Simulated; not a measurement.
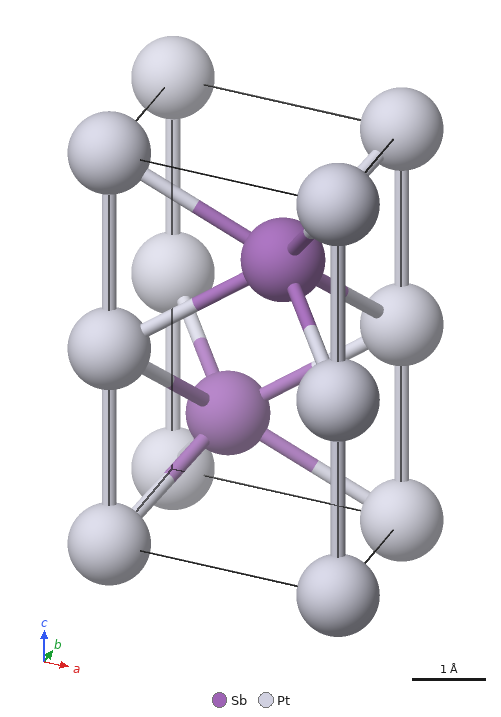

A ball-and-stick rendering, viewed slightly off an axis. The edges of the conventional unit cell are marked.

SbPt, nickel arsenide (NiAs) type, space group P6_3/mmc (No. 194), a = 4.227 Å, b = 4.227 Å, c = 5.547 Å, α = 90.00°, β = 90.00°, γ = 120.00°. It derives from a structure as deposited in the Crystallography Open Database. Earlier steps of the study may have refined or changed the cell and positions. It was run through an electronic-structure code as a DFT input.

This one geometry was computed with an electronic-structure code (DFT, plane waves, PAW) at four levels of theory: PBE, r2SCAN, LDA and PBE with spin-orbit coupling.

Which level gives the highest pressure at this volume, and what does that say about its equilibrium volume?

Highest: PBE (0.0 GPa) and PBE with spin-orbit coupling (-0.1 GPa), which points to the largest equilibrium volume. Lowest, with the smallest volume: LDA (-7.9 GPa). Levels within 0.5 GPa of each other can't be told apart.

How does the band gap change with the level of theory?

All levels give a metal.

Collect the results in a table.

| level | cutoff (eV) | k-mesh of the run's cell | gap (eV) | pressure (GPa) |
| --- | --- | --- | --- | --- |
| PBE | 420 | 12×12×8 | metal | 0.0 |
| r2SCAN | 500 | 12×12×8 | metal | -3.4 |
| LDA | 420 | 12×12×8 | metal | -7.9 |
| PBE with spin-orbit coupling | 420 | 12×12×8 | metal | -0.1 |

Gaps are taken on the k-mesh, the band path or extra points of each run.

Wall-clock times with 4 atoms in the input: LDA single point, 63 s; PBE single point, 65 s; r2SCAN single point, 1.8 min; PBE single point with spin-orbit coupling, 2.7 min. They ran on one thread of Intel Xeon Platinum 8488C (Sapphire Rapids). Each time covers all that its run computed. The hosts were shared with other jobs. The program was a development build.
